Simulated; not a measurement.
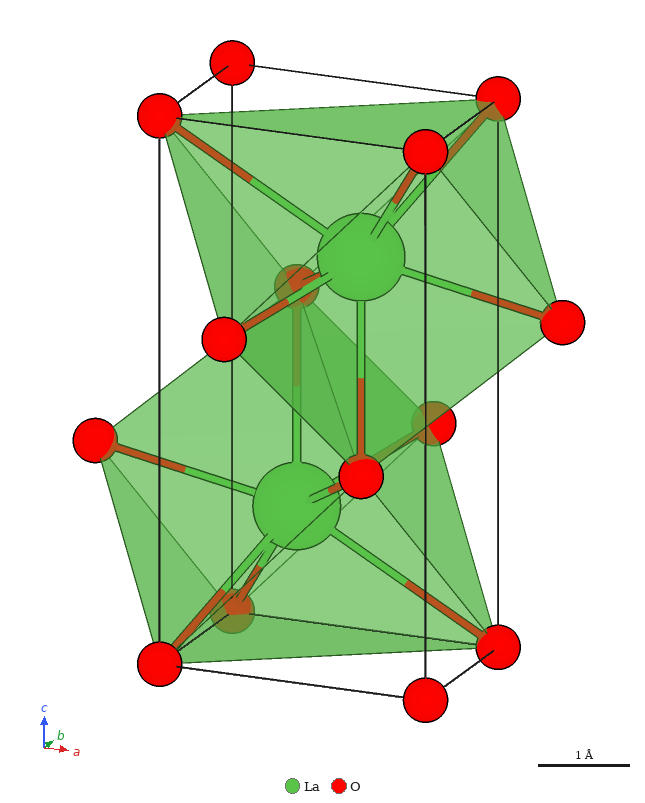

The crystal in a polyhedral representation, seen slightly off an axis. The conventional unit cell is drawn as a box. Some neighbours outside the box are added.

La2O3, space group P-3m1 (No. 164), a = 3.935 Å, b = 3.935 Å, c = 6.126 Å, α = 90.00°, β = 90.00°, γ = 120.00°. It derives from a structure listed in the Materials Project. Earlier steps of the study may have refined or changed the cell and positions. A calculation with the program used it as input.

This one geometry was computed with an electronic-structure code (DFT, plane waves, PAW) at six levels of theory: r2SCAN, r2SCANh, dielectric-dependent PBE0 (fraction 1/eps_inf of PBE), PBE, PBE0 and HSE06. It was relaxed beforehand with r2SCAN.

> Which level gives the highest pressure at this volume, and what does that say about its equilibrium volume?

Highest: PBE (1.3 GPa), which points to the largest equilibrium volume. Lowest, with the smallest volume: dielectric-dependent PBE0 (fraction 1/eps_inf of PBE) (-0.7 GPa), PBE0 (-1.1 GPa) and HSE06 (-1.2 GPa). Levels within 0.5 GPa of each other can't be told apart.

> How does the band gap change with the level of theory?

PBE: a gap of 3.84 eV, indirect; r2SCAN: a gap of 4.23 eV, indirect; r2SCANh: a gap of 5.04 eV, indirect; HSE06: a gap of 5.29 eV, indirect; dielectric-dependent PBE0 (fraction 1/eps_inf of PBE): a gap of 5.67 eV, indirect; PBE0: a gap of 6.03 eV, indirect.

> Collect the results in a table.

| level | cutoff (eV) | k-mesh of the run's cell | gap (eV) | pressure (GPa) |
| --- | --- | --- | --- | --- |
| r2SCAN | 500 | 12×12×4 | 4.23 | 0.0 |
| r2SCANh | 500 | 6×6×2 | 5.04 | -0.6 |
| dielectric-dependent PBE0 (fraction 1/eps_inf of PBE) | 420 | 6×6×2 | 5.67 | -0.7 |
| PBE | 420 | 12×12×4 | 3.84 | 1.3 |
| PBE0 | 420 | 6×6×2 | 6.03 | -1.1 |
| HSE06 | 420 | 6×6×2 | 5.29 | -1.2 |

Gaps are taken on the k-mesh, the band path or extra points of each run.

Time and hardware: 6 timed runs behind this (inputs of 5 atoms) took 5 s to 1.9 min of wall time each (median 63 s), on 2 threads of AMD EPYC 7R13 (Zen 3), plus one NVIDIA H100 GPU for 4 of the runs. For example: PBE band structure, 5 s on 2 threads; r2SCAN single point, 9.5 s on 2 threads; HSE06 single point, 40 s on one NVIDIA H100 GPU, with 2 threads; PBE0 single point, 86 s on one NVIDIA H100 GPU, with 2 threads; r2SCANh single point, 1.9 min on one NVIDIA H100 GPU, with 2 threads. Each time covers all that its run computed. The hosts were shared, so the times are rough. The program was a development build.
